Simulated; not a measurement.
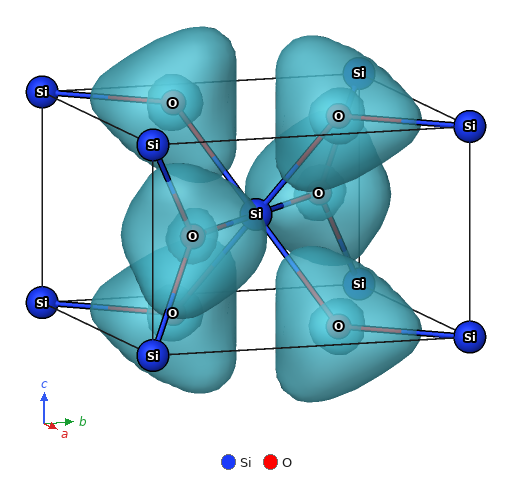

The picture shows: SiO₂. Isosurface of the electron localisation function at 0.65 (cyan), seen slightly off an axis. Core shells and regions of very low density are left out. Sticks mark near contacts.

Space group P4₂/mnm; a structure from a database of computed crystals, not necessarily the ambient phase; computed pressure about −14 GPa in this cell.

Computed with Kohn-Sham DFT of a periodic cell, LDA, built-in PAW.

```cif
data_structure
_symmetry_space_group_name_H-M 'P 1'
_symmetry_Int_Tables_number 1
_cell_length_a 4.2332
_cell_length_b 4.2332
_cell_length_c 2.6935
_cell_angle_alpha 90.000
_cell_angle_beta 90.000
_cell_angle_gamma 90.000
_cell_volume 48.27
loop_
_atom_site_label
_atom_site_type_symbol
_atom_site_fract_x
_atom_site_fract_y
_atom_site_fract_z
_atom_site_occupancy
Si1 Si 0.00000 0.00000 0.00000 1
Si2 Si 0.50000 0.50000 0.50000 1
O1 O 0.80684 0.19316 0.50000 1
O2 O 0.30684 0.30684 0.00000 1
O3 O 0.19316 0.80684 0.50000 1
O4 O 0.69316 0.69316 0.00000 1
```

**Describe the localisation domains.**

The ELF exceeds this value in four regions on O in which the atom's valence shell and bonds are merged, counted in one cell of 6 atoms. Any copies at cell faces, edges or corners count once. Along the contacts the grid gives the following. Si–O (1.78 Å): the ELF peaks at about 0.85 between the atoms. Si–O (1.84 Å): the ELF peaks at about 0.85 between the atoms.

**Does the calculation give a band gap?**

It is gapped, with a Kohn–Sham gap of 5.0 eV on the k-point mesh (the band edges may lie off the mesh, which would make the gap smaller).

Time and hardware: a run of the LDA band structure behind this (6 atoms in its input) took 8.8 s of wall time on one thread of Intel Xeon at 2.3 GHz, with a peak memory of 0.41 GiB. Launch command: `dft run input.yaml --threads 1 --pin off --max-ram 3584MiB --backend cpu --events-out ev --progress --plain --runs-dir out`. The host was shared, so the time is rough. The program was a development build.
